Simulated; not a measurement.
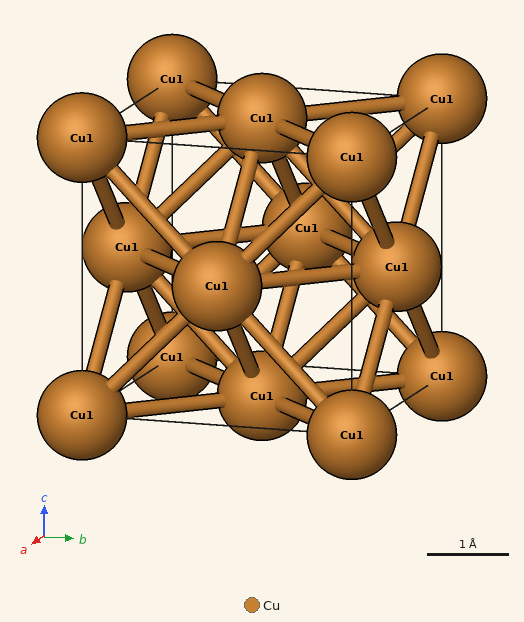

The structure (ball-and-stick view of the cell 4 times as large as that of the calculation, set on its symmetry axes, seen slightly off an axis; atoms are numbered from 1 in the order of the input). An atom can appear more than once, as a periodic image. Near neighbours in the periodic cell (some may lie outside the picture): Cu has 12 Cu at 2.49 Å.

## What a change does: single-point calculation on Cu

System: Cu (Fm-3m, 1 atom in the cell).
Method of the first run: DFT PBEsol, scalar-relativistic, plane waves, PAW, no spin polarisation.

The structure derives from an entry of the Crystallography Open Database. Text and figures count atoms from 1; the logs count them from 0 in places.

The input, the first run:
```yaml
crystal:
  lattice:
    - [0.0, 1.7636879829, 1.7636879829]
    - [1.7636879829, 0.0, 1.7636879829]
    - [1.7636879829, 1.7636879829, 0.0]
  atoms:
    - { symbol: Cu, position: [0.0, 0.0, 0.0] }
basis:
  ecutwfc: 420
kpoints:
  mp_grid: { grid: [20, 20, 20] }
hamiltonian:
  xc: pbesol
scf:
  occupations: { method: gaussian, width: 0.1 }
output:
  forces: true
  stress: true
  eigenvalues: true
```

Command:
```bash
dft run input.yaml --threads 1 --pin off --max-ram 2560MiB --backend cpu --events-out ev --progress --plain --runs-dir out
```

Hardware: 1 thread of Intel Xeon @ 2.50GHz (Skylake/Cascade Lake), 189 GiB of memory available, shared host.

Output, shortened to warnings, some set-up lines, iterations and results (the first run):
```
Basis set: ecut = 420 eV, 181 PW (Γ), exchange–correlation on 36×36×36 points (8 copies of the dense FFT grid, shifted against one another)
Symmetry: 48 space group operations
k-points: 256 of 8000
Initial density: superposition of atomic densities (neutral atoms: chi_scale 0, normalization atom), corrected by the library's trained network
[...]
SCF iter   1: F=—  HF=-6588.774152 eV  |F-HF|=—  |Δ(HF+E_count)|=         —  Δρ=2.02e-2  dr2=2.26e-2  ethr=1.77e-3  ⟨swp⟩=5.2  Hψ=18025  notcnv=0
SCF iter   2: F=—  HF=-6588.768657 eV  |F-HF|=—  |Δ(HF+E_count)|=   5.49e-3  Δρ=1.04e-3  dr2=5.77e-5  ethr=1.19e-4  ⟨swp⟩=2.8  Hψ=7691  notcnv=0  defer=92
SCF iter   3: F=—  HF=-6588.768632 eV  |F-HF|=—  |Δ(HF+E_count)|=   2.50e-5  Δρ=9.39e-4  dr2=3.55e-5  ethr=3.04e-7  ⟨swp⟩=2.0  Hψ=5925  notcnv=0  defer=92
SCF iter   4: F=—  HF=-6588.768655 eV  |F-HF|=—  |Δ(HF+E_count)|=   2.27e-5  Δρ=6.23e-5  dr2=1.48e-7  ethr=1.87e-7  ⟨swp⟩=1.0  Hψ=3482  notcnv=0  defer=92
SCF iter   5: F=-6588.768654 eV  HF=-6588.768654 eV  |F-HF|=9.09e-11  |Δ(HF+E_count)|=   3.71e-7  Δρ=2.40e-6  dr2=2.61e-10  ethr=7.82e-10  ⟨swp⟩=2.4  Hψ=5098  notcnv=0  …
SCF iter   6: F=-6588.768654 eV  HF=-6588.768654 eV  |F-HF|=0.00e0  |Δ(HF+E_count)|=  4.37e-11  Δρ=7.49e-8  dr2=2.90e-13  ethr=1.37e-12  ⟨swp⟩=2.4  Hψ=11724  notcnv=0
SCF 1 converged in 6 iterations: F = -6588.768654 eV  dr2 = 2.90e-13
SCF converged after 6 iterations
Free energy (F): -6588.768654 eV
Harris-Foulkes:  -6588.768654 eV  (|F-HF|=0.00e0)
Internal energy: -6588.767339 eV  (E = F + TS)
E sigma→0 (E₀):  -6588.767997 eV
Entropy (-TS):   -0.001315 eV (-1.315 meV/atom)
Fermi energy:    18.206414 eV
--- Per-component energies (eV) ---
  E_band       = -333.932701
  E_kinetic    = 301.108430
  E_local      = -3912.960432  (includes V_loc(G=0)·N_el)
  E_nonlocal   = 390.776674
  E_hartree    = 1725.602189
  E_xc         = -89.714151
  E_vxc        = -116.306209  (∫ρ·V_xc dr)
  E_paw        = -1625.445242  (= ΣΔE_a)
  E_vpaw       = -447.755866  (= ΣTr[D̂ρ^β])
  E_aug_tail   = 0.000349  (compensation charges beyond the density's cutoff)
  E_ewald      = -3378.341359
  E_core_change = 0.206202  (= ΣΔE_core)
  E_smearing   = -0.001315  (= −TS)
  E_closure    = 0.000000  (closes the sum)
  Σ components = -6588.768654   (vs F -6588.768654, Δ=0.00e0)
--- Forces (eV/Å), atoms counted from 1 ---
  atom   1  Cu    -0.00000000     0.00000000     0.00000000
  max |Σ_I F_I| component: 7.19e-32 eV/Å
--- Stress (GPa, compression-positive) ---
        5.574257       0.000000       0.000000
        0.000000       5.574257      -0.000000
        0.000000       0.000000       5.574257
  P = ⅓ Tr σ = 5.5743 GPa (55.743 kbar)
```

For the second run the input was changed thus:
```diff
-    - [0.0, 1.7636879829, 1.7636879829]
-    - [1.7636879829, 0.0, 1.7636879829]
-    - [1.7636879829, 1.7636879829, 0.0]
+    - [0.0, 1.8075, 1.8075]
+    - [1.8075, 0.0, 1.8075]
+    - [1.8075, 1.8075, 0.0]
-  mp_grid: { grid: [20, 20, 20] }
+  mp_grid: { grid: [8, 8, 8] }
```

How does the second run compare with the first run?

With the same functional and potentials, the second run lies 37.2 meV per atom higher (other lines of the input change too). The pressure goes from 5.57 to −5.63 GPa. The volume per atom goes from 10.97 to 11.81 Å³. The number of SCF iterations is the same. The irreducible k-points go from 256 to 29. The plane waves at Γ go from 181 to 259.

Output, shortened to warnings, some set-up lines, iterations and results (the second run):
```
Basis set: ecut = 420 eV, 259 PW (Γ), exchange–correlation on 36×36×36 points (8 copies of the dense FFT grid, shifted against one another)
Symmetry: 48 space group operations
k-points: 29 of 512
Initial density: superposition of atomic densities (neutral atoms: chi_scale 0, normalization atom), corrected by the library's trained network
[...]
SCF iter   1: F=—  HF=-6588.736831 eV  |F-HF|=—  |Δ(HF+E_count)|=         —  Δρ=1.95e-2  dr2=2.33e-2  ethr=1.77e-3  ⟨swp⟩=5.2  Hψ=2012  notcnv=0
SCF iter   2: F=—  HF=-6588.731446 eV  |F-HF|=—  |Δ(HF+E_count)|=   5.38e-3  Δρ=7.77e-4  dr2=2.48e-5  ethr=1.23e-4  ⟨swp⟩=2.8  Hψ=855  notcnv=0  defer=9
SCF iter   3: F=—  HF=-6588.731452 eV  |F-HF|=—  |Δ(HF+E_count)|=   6.04e-6  Δρ=8.90e-4  dr2=3.58e-5  ethr=1.30e-7  ⟨swp⟩=2.1  Hψ=685  notcnv=0  defer=9
SCF iter   4: F=—  HF=-6588.731476 eV  |F-HF|=—  |Δ(HF+E_count)|=   2.36e-5  Δρ=6.55e-5  dr2=2.07e-7  ethr=1.30e-7  ⟨swp⟩=1.0  Hψ=396  notcnv=0  defer=9
SCF iter   5: F=-6588.731476 eV  HF=-6588.731476 eV  |F-HF|=1.22e-10  |Δ(HF+E_count)|=   2.24e-7  Δρ=3.17e-6  dr2=6.56e-10  ethr=1.09e-9  ⟨swp⟩=2.3  Hψ=605  notcnv=0  defer=9
SCF iter   6: F=-6588.731476 eV  HF=-6588.731476 eV  |F-HF|=1.18e-11  |Δ(HF+E_count)|=  1.63e-10  Δρ=3.91e-7  dr2=5.00e-12  ethr=3.45e-12  ⟨swp⟩=2.7  Hψ=1347  notcnv=0
SCF 1 converged in 6 iterations: F = -6588.731476 eV  dr2 = 5.00e-12
SCF converged after 6 iterations
Free energy (F): -6588.731476 eV
Harris-Foulkes:  -6588.731476 eV  (|F-HF|=1.18e-11)
Internal energy: -6588.728231 eV  (E = F + TS)
E sigma→0 (E₀):  -6588.729853 eV
Entropy (-TS):   -0.003244 eV (-3.244 meV/atom)
Fermi energy:    16.522611 eV
--- Per-component energies (eV) ---
  E_band       = -360.955242
  E_kinetic    = 300.092842
  E_local      = -4049.847002  (includes V_loc(G=0)·N_el)
  E_nonlocal   = 391.629810
  E_hartree    = 1781.015502
  E_xc         = -88.978824
  E_vxc        = -115.326156  (∫ρ·V_xc dr)
  E_paw        = -1626.393333  (= ΣΔE_a)
  E_vpaw       = -449.536171  (= ΣTr[D̂ρ^β])
  E_aug_tail   = 0.000269  (compensation charges beyond the density's cutoff)
  E_ewald      = -3296.453696
  E_core_change = 0.206202  (= ΣΔE_core)
  E_smearing   = -0.003244  (= −TS)
  E_closure    = -0.000000  (closes the sum)
  Σ components = -6588.731476   (vs F -6588.731476, Δ=0.00e0)
--- Forces (eV/Å), atoms counted from 1 ---
  atom   1  Cu    -0.00000000     0.00000000     0.00000000
  max |Σ_I F_I| component: 4.93e-32 eV/Å
--- Stress (GPa, compression-positive) ---
       -5.627158       0.000000       0.000000
        0.000000      -5.627158       0.000000
        0.000000      -0.000000      -5.627158
  P = ⅓ Tr σ = -5.6272 GPa (-56.272 kbar)
```

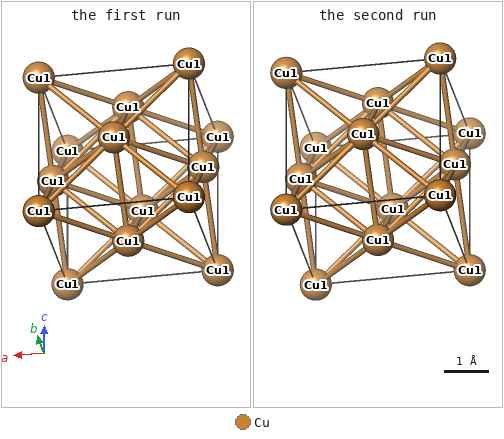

The two input geometries at one scale (ball-and-stick view of the cell 4 times as large as that of the calculation, set on its symmetry axes, seen at an oblique angle). The atoms keep their places relative to the cell (all moves are under 0.005 Å). The drawn cell changes as follows: a = b = c 3.527 → 3.615 Å (+2.5 %); the volume changes by +7.6 %. Among the contacts that change: Cu1–Cu1 2.494 → 2.556 Å.

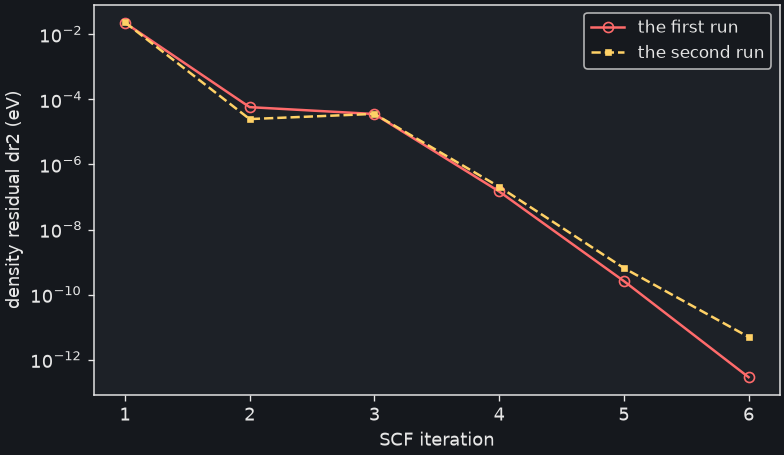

Convergence of the two runs: density residual dr2 against the SCF iteration. The first run takes 6 iterations in all, and the second run takes 6.

The two runs side by side:

```csv
quantity,the first run,the second run
outcome,converged,converged
free energy per atom (eV),−6588.7687,−6588.7315
"energy per atom, smearing taken to zero (eV)",−6588.7680,−6588.7299
gap on the mesh (eV),0.00,0.00
pressure (GPa),5.57,−5.63
volume per atom (Å³),10.97,11.81
largest force (eV/Å),0.000,0.000
SCF iterations,6,6
irreducible k-points,256,29
plane waves at Γ,181,259
wall time (shared host),6.1 s,1.3 s
```

For the first run: The cell is under a pressure of 5.6 GPa at this level, so it is not at its volume of zero pressure. For the second run: The cell is under a tension of 5.6 GPa at this level, so it is not at its volume of zero pressure.
